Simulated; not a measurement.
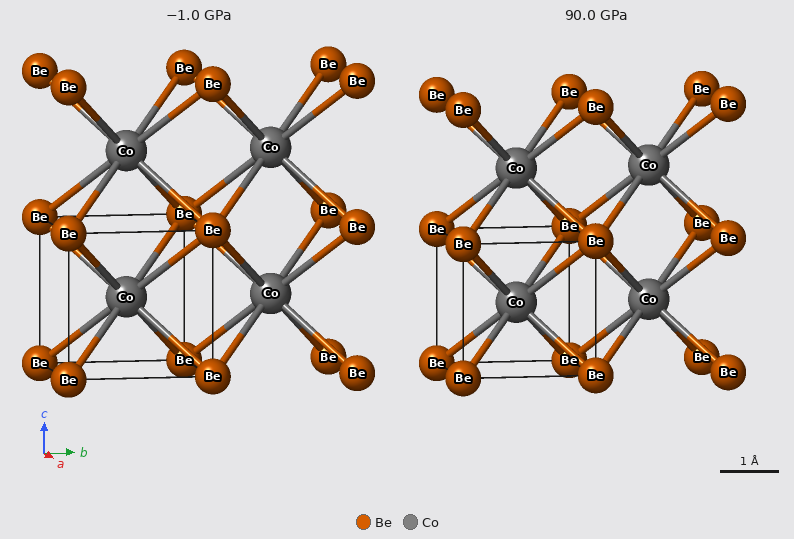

A crystal of BeCo (set up in Pm-3m), relaxed (cell and atoms) at several target pressures. The picture shows the first and the last member. The picture is a ball-and-stick view of the cell of the calculation, repeated 1 × 2 × 2 with one cell outlined, seen slightly off an axis.

Computed with an electronic-structure code: DFT PBEsol, scalar-relativistic, plane waves, PAW. Settings: plane-wave cutoff 420 eV; k-point mesh 16 × 16 × 16 at −1.0 to 25.0, 18 × 18 × 18 at 50.0 and 90.0 GPa; occupations gaussian; smearing width 0.1 eV; collinear spin; cell and atoms relaxed; force threshold 0.008 eV/Å.

```csv
pressure (GPa),volume (Å³/atom),a (Å)
−1.0,8.489,2.570
0.0,8.447,2.566
1.0,?,?
4.0,8.297,2.551
12.0,8.032,2.523
25.0,7.675,2.485
50.0,7.153,2.428
90.0,6.571,2.360
```

### Fill in the missing row.

Murnaghan's form V = V₀(1 + B′P/B₀)^(−1/B′), with V₀ = 8.447 Å³ from the row at zero pressure, fits the other rows with B₀ = 217 GPa and B′ = 3.71 (largest miss 0.003 Å³). At 1.0 GPa it gives 8.447 × (1 + 3.71 × 1.0/217)^(−1/3.71) = 8.408 Å³ per atom. The calculation gives 8.409 Å³/atom (a = 2.562 Å). The estimate is 0.001 Å³/atom too low. From the first member to the last: Co–Co 2.570 → 2.360 Å, Be–Co 2.226 → 2.044 Å.

The whole series:

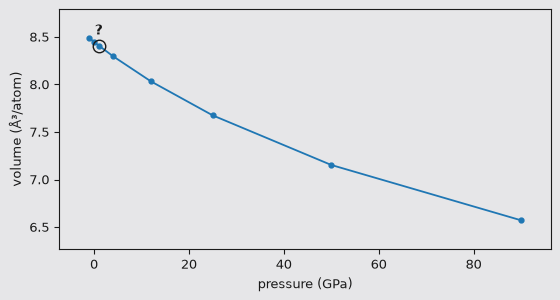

The cells carry a magnetic moment (0.4 to 0.0 μB per cell, summed over the sites, first to last member); only the order that this cell allows was tried.

Whether another phase lies lower wasn't checked.

Time and hardware: 8 of the runs behind this (inputs of 2 atoms) needed 15 to 39 s of wall time each (median 30 s), on one thread of Arm Neoverse V1. For example: PBEsol cell relaxation, 22 s. Launch command of the longest: `dft run input.yaml --threads 1 --pin off --max-ram 2560MiB --backend cpu --events-out ev --progress --plain --runs-dir out`. The hosts were shared with other jobs. The program was a development build.
